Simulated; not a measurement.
# Si24C23F: single-point calculation (part 1 of 2)

System: Si24C23F (defect cell, 48 atoms in the cell).
Method: DFT PBE, scalar-relativistic, plane waves, PAW, spin-polarised.

The structure derives from an entry of the Crystallography Open Database.

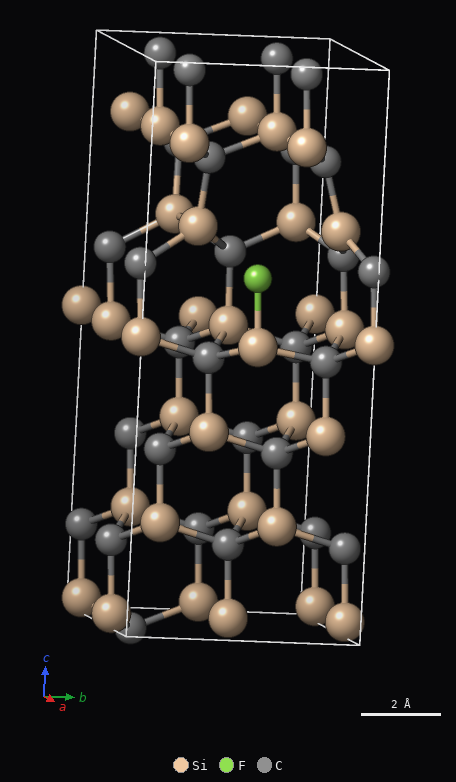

*The structure (ball-and-stick view of the cell of the calculation, seen slightly off an axis). An atom can appear more than once, as a periodic image.*

The input:
```yaml
crystal:
  lattice:
    - [-6.1556, 0.0, 0.0]
    - [-3.0778, -5.335, 0.0]
    - [-3.0778, 0.0, 15.1219]
  atoms:
    - { symbol: Si, position: [0.9876859373, 0.1648108329, 0.860122403] }
    - { symbol: Si, position: [0.4854598205, 0.1667228192, 0.86271315] }
    - { symbol: Si, position: [0.9874820184, 0.667917433, 0.8600191963] }
    - { symbol: Si, position: [0.4848991045, 0.6679006519, 0.860033088] }
    - { symbol: Si, position: [0.905727505, 0.8330880353, 0.355720617] }
    - { symbol: Si, position: [0.405485436, 0.8335699557, 0.3556873089] }
    - { symbol: Si, position: [0.9061940461, 0.3329359773, 0.3555896718] }
    - { symbol: Si, position: [0.4055356413, 0.3329311779, 0.3556136319] }
    - { symbol: Si, position: [0.994886101, 0.5001807594, 0.5102859988] }
    - { symbol: Si, position: [0.4888069691, 0.5013146872, 0.5213566402] }
    - { symbol: Si, position: [0.9906563551, -0.0007451114, 0.5211399572] }
    - { symbol: Si, position: [0.4891630273, -0.0007629417, 0.5211478382] }
    - { symbol: Si, position: [0.7375525563, 0.4997357102, 0.0254653522] }
    - { symbol: Si, position: [0.237072051, 0.4999981293, 0.0261688849] }
    - { symbol: Si, position: [0.7374425278, 0.9996912929, 0.0260851817] }
    - { symbol: Si, position: [0.2370806467, 0.9996946949, 0.0260949715] }
    - { symbol: Si, position: [0.6953000188, 0.907984484, 0.7016375106] }
    - { symbol: Si, position: [0.2375242076, 0.8335142513, 0.6916334168] }
    - { symbol: Si, position: [0.6953691029, 0.296222971, 0.7017519496] }
    - { symbol: Si, position: [0.3070638246, 0.2961538076, 0.7017751251] }
    - { symbol: Si, position: [0.8213979494, 0.166272106, 0.1912381318] }
    - { symbol: Si, position: [0.3214308369, 0.1661416592, 0.1912650535] }
    - { symbol: Si, position: [0.8212236085, 0.6661142245, 0.1914599006] }
    - { symbol: Si, position: [0.3214795664, 0.6661177835, 0.1914663179] }
    - { symbol: F, position: [0.9364247462, 0.5003353464, 0.6266428465] }
    - { symbol: C, position: [0.4217389475, 0.510653068, 0.6461439606] }
    - { symbol: C, position: [0.9374511473, 0.9951064228, 0.6460225261] }
    - { symbol: C, position: [0.4216187207, 0.9951049634, 0.6460231559] }
    - { symbol: C, position: [0.6754194027, 0.4993567941, 0.1500786682] }
    - { symbol: C, position: [0.1749609253, 0.499828069, 0.1505368147] }
    - { symbol: C, position: [0.6756178077, -0.0008205527, 0.1505027992] }
    - { symbol: C, position: [0.1749858926, -0.0008305379, 0.1505071854] }
    - { symbol: C, position: [0.9252741276, 0.1658822776, 0.9838742737] }
    - { symbol: C, position: [0.4239430055, 0.1665784545, 0.9858512994] }
    - { symbol: C, position: [0.9252781939, 0.6669582651, 0.983836096] }
    - { symbol: C, position: [0.4242327592, 0.6669635375, 0.9838446647] }
    - { symbol: C, position: [0.8418092335, 0.8350652767, 0.4815105467] }
    - { symbol: C, position: [0.3431536052, 0.8332293791, 0.4806612446] }
    - { symbol: C, position: [0.8417635747, 0.3323555243, 0.4815122377] }
    - { symbol: C, position: [0.3446035471, 0.3323538319, 0.4815403349] }
    - { symbol: C, position: [0.674346734, 0.8310331702, 0.8205731545] }
    - { symbol: C, position: [0.1753896435, 0.833492384, 0.816057228] }
    - { symbol: C, position: [0.6743471944, 0.3349468555, 0.8207234051] }
    - { symbol: C, position: [0.1703146489, 0.3349303719, 0.820733488] }
    - { symbol: C, position: [0.7590079194, 0.1664777875, 0.3157441411] }
    - { symbol: C, position: [0.2591759908, 0.1662672016, 0.3156598661] }
    - { symbol: C, position: [0.7588225575, 0.666358051, 0.3158271007] }
    - { symbol: C, position: [0.2592485837, 0.6663394696, 0.3158332774] }
magnetization:
  spin_polarized: true
basis:
  ecutwfc: 420
  fft_grid_basis: typed
kpoints:
  mp_grid: { grid: [2, 2, 2] }
hamiltonian:
  xc: pbe
  pseudopotentials: { kind: paw }
scf:
  occupations: { method: gaussian, width: 0.05 }
  n_extra_bands: 18
output:
  forces: true
  stress: false
  eigenvalues: true
  bader: false
  write_density: false
  volumetric_format: npy
  populations: true
  band_densities:
    - { e_range: [-0.25, 0.25] }
    - { e_range: [-1.2, 0.0] }
    - { e_range: [0.0, 1.2] }
  dos:
    e_range: [-30, 8]
    de: 0.02
    method: { smearing: { sigma: 0.03, scheme: gaussian } }
    projected: { site_lists: { C: [C], F: [F], Si: [Si] } }
checkpoint:
  read: start.run
  write: ck
  compress: false
  write_wavefunctions: false
  write_every: 100000
```

Run as:
```bash
dft run input.yaml --threads 4 --pin off --max-ram 10240MiB --backend cpu --events-out ev --progress --plain --runs-dir out
```

What the program printed:
```
Warning: checkpoint.read: spin seed differs: saved a716e41b9e94…, current 083a080d8c0e…; the loaded state replaces the seed-built initial guess (but the starting_ns of a DFT+U solve that opens without the state's occupation matrices), so the run may converge into the producing seed's basin, or, where the symmetry group that follows from this deck's starting moments and starting_ns does not hold the saved magnetisation, lose that magnetisation at its first build. Where atoms have moved since the state was saved, this difference can also decide whether moments are moved with them. A self-consistent run of this deck without the state starts from its starting moments and, under a DFT+U term, its starting_ns
scf.n_extra_bands = 18 over 98 filled bands (N_el = 195.0): the run solves 116 bands
Engine: dft, aarch64-unknown-linux-gnu
Pseudopotentials: kind: paw
Pseudopotential: Si, paw, valence charge 4, recommended cutoff 420 eV (normal), Si.paw
Pseudopotential: F, paw, valence charge 7, recommended cutoff 420 eV (normal), F.paw
Pseudopotential: C, paw, valence charge 4, recommended cutoff 420 eV (normal), C.paw
Functional definition: PBE
  parameter kappa = 0.804
  parameter beta = 0.06672455060314922
  exchange = pbe_x(kappa = kappa, mu = beta*pi^2/3)
  correlation = pbe_c(beta = beta)
Crystal: 48 atoms, lattice volume = 496.605 Å³
Basis set: ecut = 420 eV, 9737 PW (Γ), exchange–correlation on 90×90×216 points (8 copies of the dense FFT grid, shifted against one another)
Bands: 116, of which v1, the nominal top of the filled ones, is band 98 counted from 1 (97 counted from 0)
Symmetry: 1 space group operations
Space group: P1 (ITA 1), of the structure as read, at distance tolerance 7.9e-5 Å
k-points: 8
Non-local potential: Si, projectors of the file, l = 0: 2, l = 1: 2, l = 2: 2
Non-local potential: F, projectors of the file, l = 0: 2, l = 1: 2, l = 2: 1
Non-local potential: C, projectors of the file, l = 0: 2, l = 1: 2, l = 2: 1
PAW form: soft (Blöchl's): semilocal exchange-correlation on the pseudo side does not see the compensation charge
PAW one-centre angular grid: Si, 110 points (default); XC on 64 Gauss nodes
PAW one-centre angular grid: F, 110 points (default); XC on 64 Gauss nodes
PAW one-centre angular grid: C, 110 points (default); XC on 64 Gauss nodes
Initial density: read from a saved state, or passed on in memory by an earlier SCF of this step, an earlier step, the calling program or the single point that the run made first
Stability of the state it starts from, as read at its close in the collinear treatment: not read negative (Ritz values of 1 − χ₀K, real part plus size of imaginary part, from 0.10 to 0.20, by its mixing steps under no symmetry); its run was given moments
Initial wavefunctions: pseudopotential atomic-orbital guess
Functional: x = pbe(κ = 0.804, μ = 0.2195149727645171), c = pbe(β = 0.06672455060314922)
iter 1 solved again at ethr=1.41e-7 eV; its pass at ethr=3.10e-3 eV (dr2=2.74e-4 eV) is discarded
SCF iter   1: F=—  HF=-21844.240162 eV  |F-HF|=—  |Δ(HF+E_count)|=         —  Δρ=3.51e-7 (↑3.51e-7 ↓2.74e-7)  dr2=5.53e-9  dr2_m=2.09e-10  M=0.367 μB ∫|m|=0.402 μB  β_m=0.30  ethr=1.41e-7  ⟨swp⟩=3.9  Hψ=15197  notcnv=0
eigensolver tolerance schedule: the retry pair's looser diagonalisation over-reported the residual by 49545.53 of it (diagonalisation noise at an unbounded share of the residual, at the tolerance the schedule requests for it); recorded, not acted on — ethr = c·dr2/N_el stays at c = 1.0e-1
preconditioner: auto → Kerker (q_TF=auto, 2.335 Å⁻¹)  [metal: Δε(μ)=0.007 eV  Ē_g=10.137 eV  σ=0.050 eV  W_gap=0.08  n_scr=102 (ndim 8)  ℏωp=23.1 eV  f_vac=0.000  D(μ)=8.44/eV (n_scr^D=46)]
spin=Collinear: Kerker preconditioning applied to the charge; magnetization (m = ρ↑ − ρ↓) channel mixes plain (no charge-response kernel on spin).
SCF iter   2: F=—  HF=-21844.240438 eV  |F-HF|=—  |Δ(HF+E_count)|=   2.75e-4  Δρ=2.80e-7 (↑2.80e-7 ↓2.24e-7)  dr2=3.24e-9  dr2_m=1.48e-10  M=0.367 μB ∫|m|=0.402 μB  β_m=0.40  ethr=2.84e-12  ⟨swp⟩=6.1  Hψ=8507  notcnv=0
SCF iter   3: F=-21844.240438 eV  HF=-21844.240438 eV  |F-HF|=2.26e-9  |Δ(HF+E_count)|=  3.64e-10  Δρ=2.02e-7 (↑2.02e-7 ↓1.39e-7)  dr2=2.84e-9  dr2_m=1.09e-10  M=0.367 μB ∫|m|=0.402 μB  ethr=1.66e-12  ⟨swp⟩=1.0  Hψ=4447  notcnv=0
SCF 1 converged in 3 iterations: F = -21844.240438 eV  dr2 = 2.84e-9
  greatest PAW one-centre occupation: 0.934 electrons in one spin orbital (limit 2), on the F atom at site 24 (counted from 0), in its partial waves of l = 0
SCF converged after 3 iterations
Magnetization: 0.3669 μB (97.6834 up, 97.3166 down)
Absolute magnetization: 0.4036 μB (∫|ρ↑−ρ↓|, with the PAW one-centre terms)
Spin contamination: 0.0005 ħ² per cell (⟨S²⟩ above its minimum at these occupations)
Per-site moments (μB) at R_I (Å): [(0.002497731397415969, 0.771941009250972), (0.0024082031006799572, 0.7681092147013145), (0.002804773415430427, 0.7723484360915173), (0.0028067390951019714, 0.7723150751997204), (0.002292758782101284, 0.774717895964256), (0.001834601683689873, 0.7735654768176998), (0.002451151624681117, 0.7736364685630064), (0.0024505125782671735, 0.7736501870334158), (0.001029493007548479, 0.7258091213317296), (0.0018489793661424334, 0.7732934179287128), (0.001974738946183693, 0.7727070767056774), (0.001975053263862053, 0.7726731501111642), (0.001634980376112372, 0.7773113659124353), (0.001492938946644233, 0.7756553125321617), (0.001503627777675606, 0.7754963209137814), (0.001504205664996429, 0.7755323407210875), (0.0003675802770148105, 0.7609769654060538), (0.00038704298580390616, 0.7650189397806559), (0.0006825040621260056, 0.7612889634345307), (0.0006809514017923969, 0.7612497550663831), (0.0010242657304601692, 0.7756881190016063), (0.0007935334357071662, 0.775947989923929), (0.0012172134864218563, 0.7757759233177834), (0.0012199504734926848, 0.7757743690787835), (-1.987776616603525e-6, 0.7258091213317296), (0.0007591416501254053, 0.7650815599961274), (0.0014456621529527521, 0.7650189397806559), (0.0014463773159232706, 0.7650207167492045), (0.00019373371862123516, 0.7766780810279378), (0.0002637187529679381, 0.7757803424173358), (0.0023644600951023154, 0.7757343730702136), (0.0023540728836226664, 0.7756881190016063), (0.00036418287424905927, 0.771941009250972), (-0.0015541081959107373, 0.7681092147013145), (0.0018505442504635696, 0.7723484360915173), (0.0018673328716249566, 0.7723150751997204), (0.0008839605778827766, 0.7585198429588208), (-0.0020376970944091747, 0.7731667862347623), (0.002106161688542545, 0.7590675443448324), (0.002106139587844857, 0.7590474240254901), (0.0012165395746057228, 0.7609769654060538), (-0.002314868125875401, 0.7761288474257353), (0.001972440998061548, 0.7612889634345307), (0.0019890306959880048, 0.7612497550663831), (-0.0018035239126893538, 0.7745990518354499), (-0.00024001644940761286, 0.7735654768176998), (0.0020712003900653815, 0.7743105824310262), (0.002080290848305974, 0.7742719821133934)]
Free energy (F): -21844.240438 eV
Harris-Foulkes:  -21844.240438 eV  (|F-HF|=2.26e-9)
Internal energy: -21844.229889 eV  (E = F + TS)
E sigma→0 (E₀):  -21844.235163 eV
Entropy (-TS):   -0.010548 eV (-0.220 meV/atom)
Fermi energy:    11.644915 eV
--- Per-component energies (eV) ---
  E_band       = 650.324090
  E_kinetic    = 3392.766237
  E_local      = -3104.498697  (includes V_loc(G=0)·N_el)
  E_nonlocal   = 1292.758861
  E_hartree    = 1011.835163
  E_xc         = -2567.338957
  E_vxc        = -2672.299603  (∫ρ·V_xc dr)
  E_paw        = -14792.830592  (= ΣΔE_a)
  E_vpaw       = -282.075326  (= ΣTr[D̂ρ^β])
  E_aug_tail   = 0.002360  (compensation charges beyond the density's cutoff)
  E_ewald      = -7076.924264
  E_smearing   = -0.010548  (= −TS)
  E_closure    = -0.000000  (closes the sum)
  Σ components = -21844.240438   (vs F -21844.240438, Δ=0.00e0)
```

Time and hardware: the run behind this (48 atoms in its input, 3 SCF iterations) took 29 s of wall time on 4 threads of Arm Neoverse V1, with a peak memory of 2.2 GiB. The host was shared, and the program was a development build.
